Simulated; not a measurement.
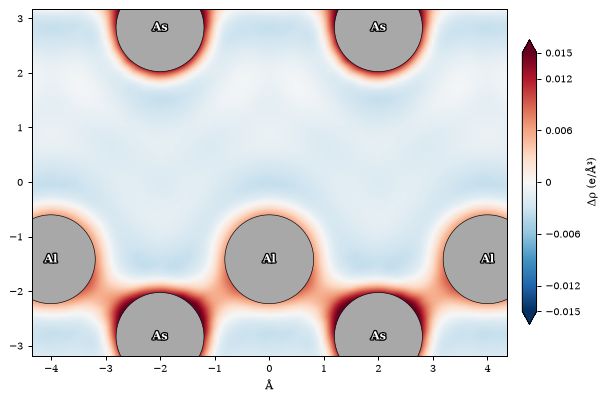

AlAs. Difference of the valence pseudo-densities of two functionals at the same geometry, on the (101̄) plane of the calculation cell: one of BLYP and RPBE less the other.

Both computed with an electronic-structure code (plane waves, PAW), on the same k-point mesh. Grey discs cover the atomic cores.

```cif
data_structure
_symmetry_space_group_name_H-M 'P 1'
_symmetry_Int_Tables_number 1
_cell_length_a 4.0028
_cell_length_b 4.0028
_cell_length_c 4.0028
_cell_angle_alpha 60.000
_cell_angle_beta 60.000
_cell_angle_gamma 60.000
_cell_volume 45.35
loop_
_atom_site_label
_atom_site_type_symbol
_atom_site_fract_x
_atom_site_fract_y
_atom_site_fract_z
_atom_site_occupancy
As1 As 0.75000 0.75000 0.75000 1
Al1 Al 0.00000 0.00000 0.00000 1
```

Q: Which was subtracted from which, and what does the map show?

A: It is BLYP less RPBE. Against RPBE, BLYP gives more density around As (+0.004 e/Å³ on average at 1.0 Å from the nucleus) and a change of +0.005 e/Å³ at the midpoint of Al–As.

Wall-clock times with 2 atoms in the input: BLYP+D4 single point, 4.5 s; RPBE single point, 4.8 s. They ran on 2 threads of Intel Xeon at 2.5 GHz (Skylake/Cascade Lake). Each time covers all that its run computed. The hosts were shared with other jobs. The program was a development build.
